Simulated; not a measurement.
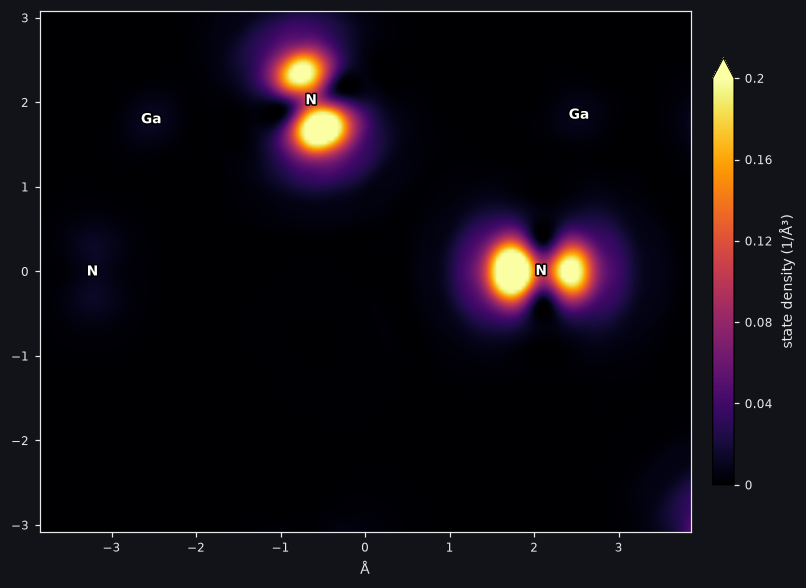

The picture shows: An aluminium vacancy in AlGaN2 (48-site supercell, relaxed). Density of the Kohn–Sham states between +0.23 and +0.52 eV from the Fermi level (set midway between the highest filled and lowest empty level), scaled to one electron: a map on a plane through the defect site (centre) and two of its neighbours; periodic copies of the defect may show near the edges.

Host space group P3m1; k mesh 2×2×2, Gaussian smearing of 0.05 eV; spin-polarised. The host cell comes from a database of computed structures, not from a measurement. Periodic copies of the defect are only 7.5 Å apart, so its states may overlap. The defect started at one place with small seeded moments; other sites and spin states weren't tried.

These are results of DFT PBE, scalar-relativistic, plane waves, PAW, not measurements.

In a PAW calculation such maps are meaningful between the atoms, not at the nuclei.

Describe this state.

Answer. The summed density of these states is localised: about 65 % of it stands above the even share that like atoms far from the site hold, and about 70 % lies on the four atoms within 2.2 Å of the site, out of 47. The largest shares are on four N atoms 2.1 Å from the site (70 % together). Shares are sums over atomic cells sized by the Bader volumes. Semilocal functionals tend to spread such a state over equivalent atoms; it may sit on fewer of them in truth. Projected on a minimal set of atomic orbitals, a measure other than the cells, its character is N 2p (95 %). The window holds 3 spin-orbitals, empty, all of one spin. The perfect supercell's gap on this k mesh is 2.9 eV (semilocal functionals narrow gaps, and a coarse mesh can miss the band edges).

Run times: 24 s (state densities), 7.5 s (perfect supercell) and 3 min (neutral defect), on 4 threads of Intel(R) Xeon(R) Platinum 8488C (Sapphire Rapids), on a shared host.
